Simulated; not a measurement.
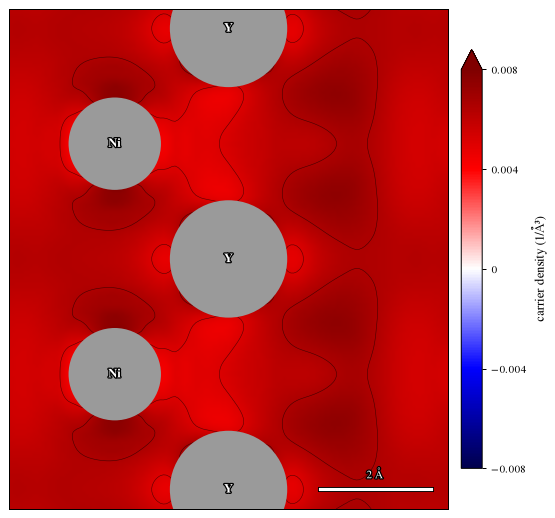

Figure 1: YNi. Where the hole sits when 0.5 electron is taken from the 8-atom cell of the calculation (uniform compensating background, atoms fixed); the change of density for each carrier, counted positive where the carrier is: a map on the (001) plane of the conventional cell, with grey discs over the atomic cores. Cores are masked to 1.0 Å (Y) and 0.8 Å (Ni).

Space group Pnma; spin-polarised.

Method: DFT PBE, scalar-relativistic, plane waves, PAW.

In a PAW calculation such maps are meaningful between the atoms, not at the nuclei.

```yaml
crystal:
  lattice:
    - [7.15600, 0.00000, 0.00000]
    - [0.00000, 4.12400, 0.00000]
    - [0.00000, 0.00000, 5.51500]
  atoms:
    - { symbol: Y, position: [0.17980, 0.25000, 0.13250] }
    - { symbol: Y, position: [0.32020, 0.75000, 0.63250] }
    - { symbol: Y, position: [0.67980, 0.25000, 0.36750] }
    - { symbol: Y, position: [0.82020, 0.75000, 0.86750] }
    - { symbol: Ni, position: [0.03570, 0.25000, 0.62330] }
    - { symbol: Ni, position: [0.46430, 0.75000, 0.12330] }
    - { symbol: Ni, position: [0.53570, 0.25000, 0.87670] }
    - { symbol: Ni, position: [0.96430, 0.75000, 0.37670] }
```

Where does the doped charge go?

The hole is spread through the whole cell, and no element is preferred much beyond its share of the volume; the electrons' screening of the uniform background evens it out.
- Over the whole cell, outside the cores, it is densest at the edge of the masked cores of Y and Ni.
- The counter-flow of charge adds up to under 0.1 e for each carrier.
- These are shares of the net change, screening included; the states that take the carrier can be more concentrated.
- This is very heavy doping, far beyond the dilute limit.

Time and hardware: of two timed runs behind this (inputs of 8 atoms), the shorter took 3.4 min of wall time and the longer 4.1 min, on 2 threads of Arm Neoverse N1. Launch command: `dft run input.yaml --threads 2 --pin off --max-ram 4096MiB --backend cpu --events-out ev --progress --plain --runs-dir out`. The hosts were shared, and the program was a development build.
